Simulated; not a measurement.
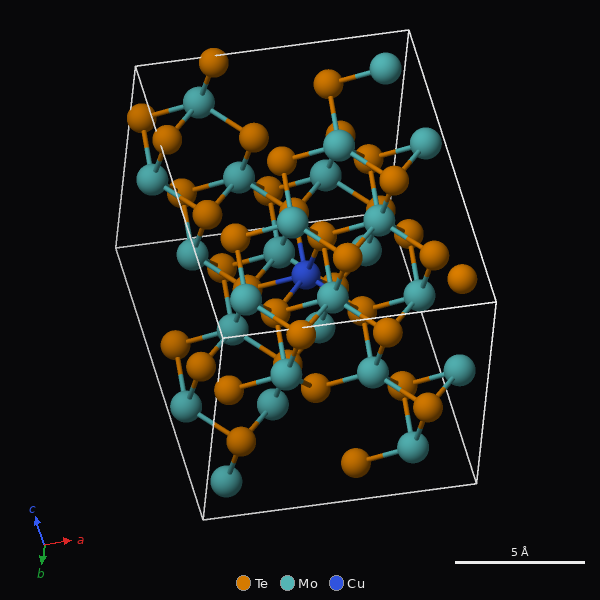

A ball-and-stick picture of a crystal structure, seen from a general direction. The supercell is outlined; an atom on or near a face, edge or corner is repeated at each equivalent position. The host is Te2Mo, in a cell of 48 sites, and the cell is neutral.

Identify the point defect.

An interstitial copper atom. It is bonded to six Te in a distorted trigonal prismatic arrangement at about 2.8 Å.

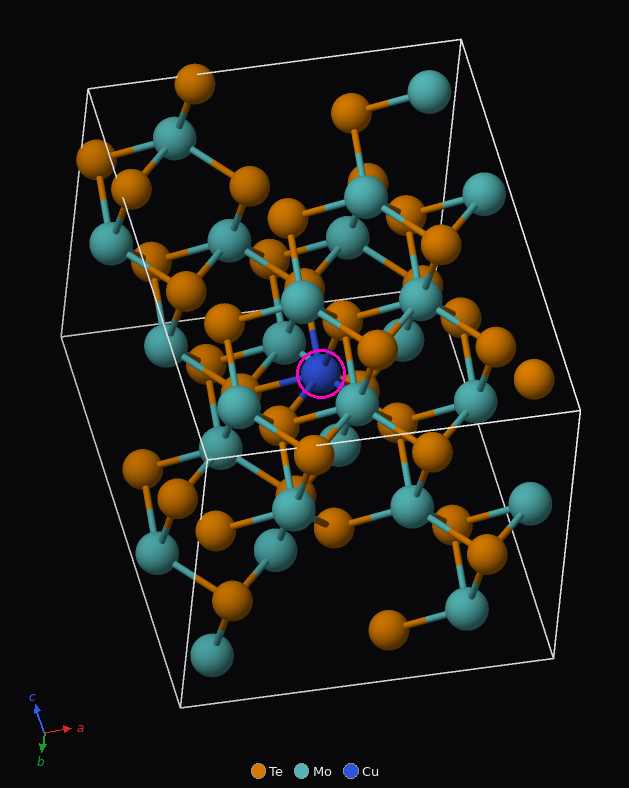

The same cell with a ring at the defect's site.

The model was built from a structure listed in the Materials Project, repeated into a supercell with a point defect put in. Earlier steps of the study, as a rule a relaxation of our own, may have changed the cell and positions, so they can lie some per cent off the listed ones. It was set up as input for a calculation with the program.

Cost: the PBE+D3(BJ) relaxation behind this (49 atoms in its input) was stopped at its time limit after 20 min of wall time on 4 threads of Intel Xeon Platinum 8259CL (Skylake/Cascade Lake), with a peak memory of 7.2 GiB. The machine was shared, so the time is rough. The program was a development build.
